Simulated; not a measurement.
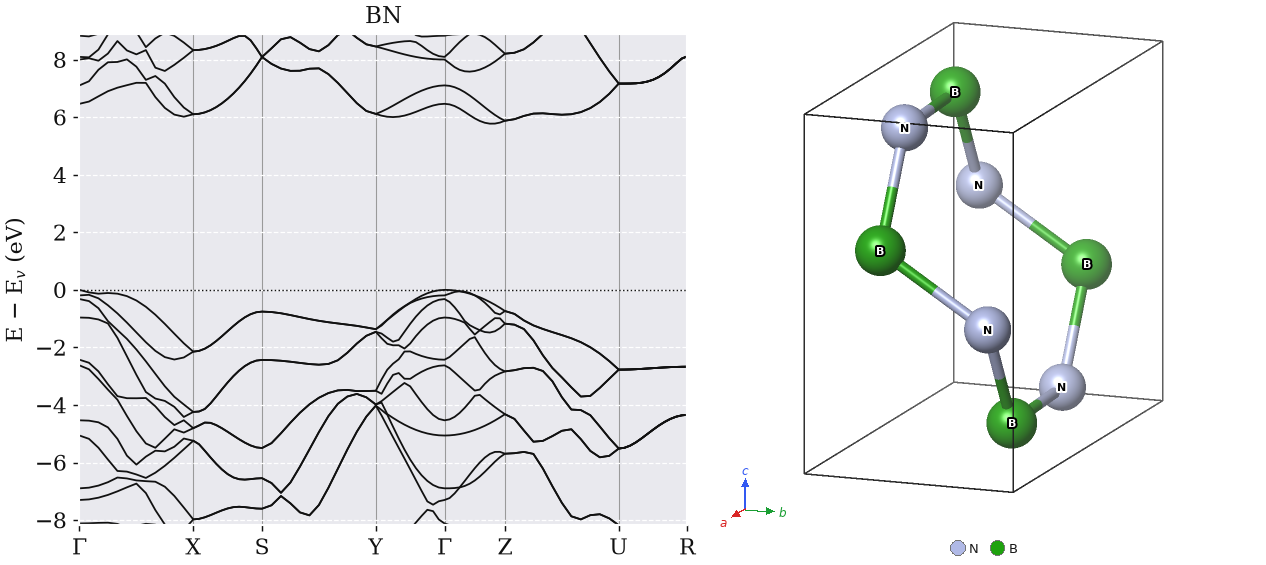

Band structure, beside the structure. Energies are counted from the top of the valence band. The path runs straight from each named point to the next.

System: BN, space group Pnma (No. 62), 8 atoms in the cell.

Space group Pnma (No. 62). a = 4.880 Å, b = 2.591 Å, c = 4.292 Å, α = 90.00°, β = 90.00°, γ = 90.00°
```csv
atom,site,symmetry,x,y,z
N,4c,.m.,0.3211,0.7500,0.1065
B,4c,.m.,0.3404,0.2500,0.9071
```

Level of theory: LDA, all-electron LAPW, no spin polarisation, no spin-orbit coupling, 6×10×6 k mesh, Fermi-Dirac smearing of 0.05 eV.

### Read off the fundamental gap and say whether it is direct.

The bands leave a gap. The gap along this path is 5.78 eV and indirect, from the valence-band top at Γ to the conduction-band bottom between Γ and Z; the smallest direct gap is 6.13 eV, between Γ and Z. Points of the k mesh off the path narrow it to 5.52 eV.

### How much do the top valence band and the lowest conduction band disperse along the path?

The top valence band spans 2.8 eV and the lowest conduction band 2.3 eV.

### What are the direct gaps at Y, U and R?

The direct gaps are 7.48 eV at Y, 9.94 eV at U and 10.79 eV at R.

### How many bands meet at the valence-band top?

The top valence level at Γ is a single band, not degenerate (spin aside). The next level lies only 0.19 eV lower.

LDA, GGA and most meta-GGA functionals understate gaps. The cell is at −12 GPa in this functional. The usual form of BN is layered hexagonal. In reduced coordinates of the cell that was run, X is (0, 0.5, 0), S is (0, 0.5, 0.5), Y is (0, 0, 0.5), Z is (0.5, 0, 0), U is (0.5, 0.5, 0) and R is (0.5, 0.5, 0.5).

A run of the LDA band structure behind this (8 atoms in its input) took 92 s (wall time) on 4 threads of Intel Xeon at 2.5 GHz (Skylake/Cascade Lake), with a peak memory of 0.79 GiB. Command: `dft run input.yaml --threads 4 --pin off --max-ram 12288MiB --backend cpu --events-out ev --progress --plain --runs-dir out`. The host was shared, so the time is rough. The program was a development build.
